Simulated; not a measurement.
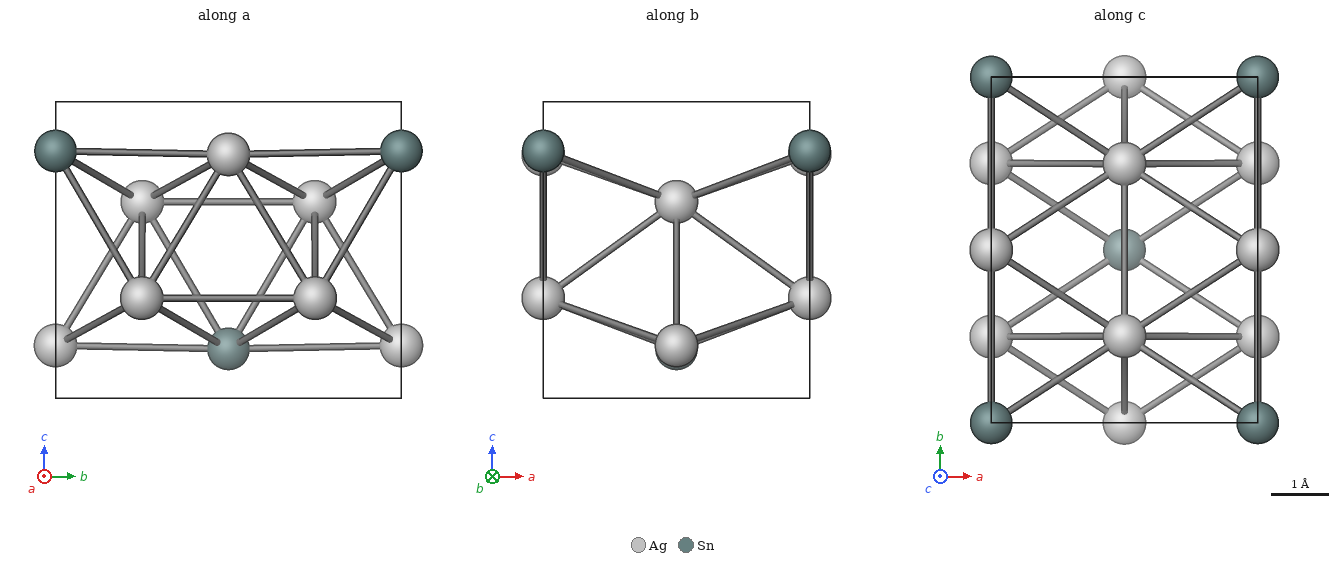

The figure gives a ball-and-stick picture of the atoms, viewed along the a axis, along the b axis and along the c axis. The conventional unit cell is outlined; an atom on or near a face, edge or corner is repeated at each equivalent position.

The box has a = 4.757 Å, b = 6.174 Å, c = 5.288 Å, α = 90.00°, β = 90.00°, γ = 90.00°.

Connected in the drawing: Ag–Ag up to 3.29 Å, Ag–Sn up to 3.34 Å (cut-off distances).

Count the atoms and give the formula.

Answer. Ag3Sn. The cell holds 6 Ag, 2 Sn, counting shared atoms by their share.

What space-group symmetry does the structure have?

Answer. Pmmn (No. 59), with Ag on 4e, Ag on 2b and Sn on 2a.

Describe the connectivity.

Answer. The bonds build a three-dimensional framework.

Its origin is a structure as deposited in the Crystallography Open Database. The geometry comes from a coarse first relaxation with DFT PBE, scalar-relativistic, plane waves, PAW.

Timing: the PBE cell relaxation behind this (8 atoms in its input) needed 1.8 min on one thread of Arm Neoverse V1, with a peak memory of 0.56 GiB. The host was shared with other jobs. The program was a development build.
